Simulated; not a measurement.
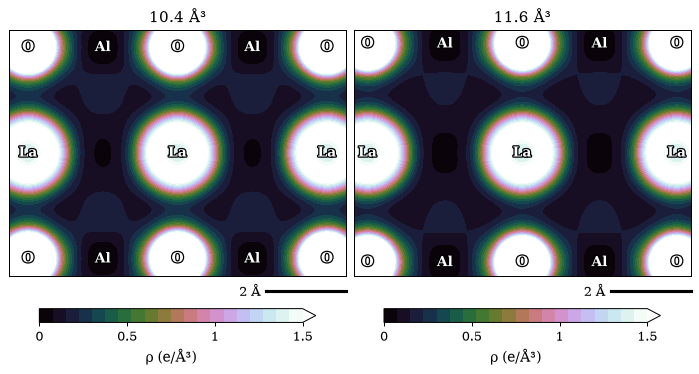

LaAlO₃. The valence pseudo-density of cells scaled evenly to different volumes (given per atom above each panel), on the (011) plane of each (indices in the axes of the cell below), at one length scale and on one colour scale.

Theory: the program Kohn-Sham DFT of a periodic cell, rPW86-PBE with rVV10, built-in PAW.

The density is the valence pseudo-density of a PAW calculation; it isn't the true density close to the nuclei.

The largest cell:

```yaml
crystal:
  lattice:
    - [3.86615, 0.00000, 0.00000]
    - [0.00000, 3.86615, 0.00000]
    - [0.00000, 0.00000, 3.86615]
  atoms:
    - { symbol: La, position: [0.50000, 0.50000, 0.50000] }
    - { symbol: Al, position: [0.00000, 0.00000, 0.00000] }
    - { symbol: O, position: [0.00000, 0.00000, 0.50000] }
    - { symbol: O, position: [0.00000, 0.50000, 0.00000] }
    - { symbol: O, position: [0.50000, 0.00000, 0.00000] }
```

| volume (Å³/atom) | Al–O contact in the plane (Å) | ρ at its midpoint (e/Å³) | pressure (GPa) | gap on the mesh (eV) | 
| --- | --- | --- | --- | --- |
| 10.45 | 1.869 | 0.619 | 15.9 | 3.69 | 
| 11.11 | 1.908 | ? | ? | ? | 
| 11.56 | 1.933 | 0.542 | −5.6 | 3.49 | 

### Estimate the missing row, and compare with the calculation.

Over the known rows ln ρ falls by 2.08 per Å of Al–O distance (the line through the two), which gives 0.571 e/Å³ at 1.908 Å; the calculation gives 0.569 e/Å³. For the pressure, a straight line in volume between the neighbouring rows gives 3.1 GPa; the calculation gives 1.7, lower because pressure rises ever faster on compression. For the gap on the mesh, a straight line in volume between the neighbouring rows gives 3.57 eV; the calculation gives 3.58.

Timing: 3 timed runs behind this (inputs of 5 atoms) needed 1.4 to 1.5 s of wall time each, on 2 threads of Arm Neoverse V2. Launch command: `dft run input.yaml --threads 2 --pin off --max-ram 5120MiB --backend cpu --events-out ev --progress --plain --runs-dir out`. The hosts were shared, and the program was a development build.
